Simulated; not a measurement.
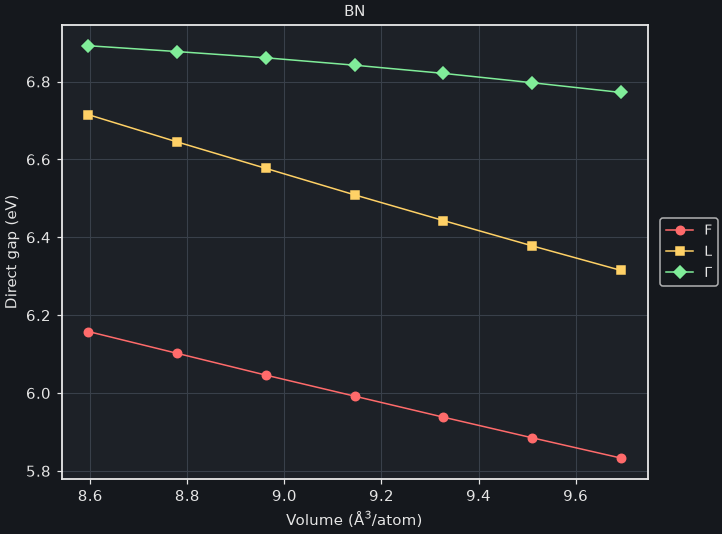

Direct gap at each named k point. In reduced coordinates of the cell that was run, F is (0.5, 0.5, 0) and L is (0.5, 0, 0).

System: BN, space group R3m (No. 160), 2 atoms in the primitive cell. The cell is scaled at fixed shape and fractional positions. At 9.14 Å³/atom, a = 2.502 Å, c = 10.119 Å (hexagonal axes). r2SCAN, built-in PAW, no spin polarisation, no spin-orbit coupling, 12×12×12 k mesh, 500 eV cutoff, Fermi-Dirac smearing of 0.05 eV.

How does each gap move from 8.60 Å³/atom to 9.69 Å³/atom?

Answer. F falls by 0.33 eV, L falls by 0.40 eV and Γ falls by 0.12 eV.

What are the deformation potentials dE/d ln V?

Answer. Straight lines against ln V have slopes of −2.7 eV at F, −3.3 eV at L and −1.0 eV at Γ.

The values:
| volume | F (eV) | L (eV) | Γ (eV) |
| --- | --- | --- | --- |
| 8.60 Å³/atom | 6.16 | 6.71 | 6.89 |
| 8.78 Å³/atom | 6.10 | 6.65 | 6.88 |
| 8.96 Å³/atom | 6.05 | 6.58 | 6.86 |
| 9.14 Å³/atom | 5.99 | 6.51 | 6.84 |
| 9.33 Å³/atom | 5.94 | 6.44 | 6.82 |
| 9.51 Å³/atom | 5.88 | 6.38 | 6.80 |
| 9.69 Å³/atom | 5.83 | 6.31 | 6.77 |

The smallest gap on the k mesh is 4.88, 4.86, 4.83, 4.80, 4.78, 4.75 and 4.72 eV in turn; it lies up to 1.28 eV under the lowest value plotted. The PAW data sets were made with another functional. LDA, GGA and most meta-GGA functionals understate gaps. The usual form of BN is layered hexagonal.

Wall times with 2 atoms in the input: r2SCAN single point (6 runs), 3.7 to 7.8 s each on 2 threads of Intel Xeon Platinum 8259CL (Skylake/Cascade Lake); r2SCAN band structure, 5.5 s on 2 threads of Arm Neoverse V2. Launch command: `dft run input.yaml --threads 2 --pin off --max-ram 5632MiB --backend cpu --events-out ev --progress --plain --runs-dir out`. This isn't a like-for-like benchmark. The hosts were shared, so the times are rough. The program was a development build.
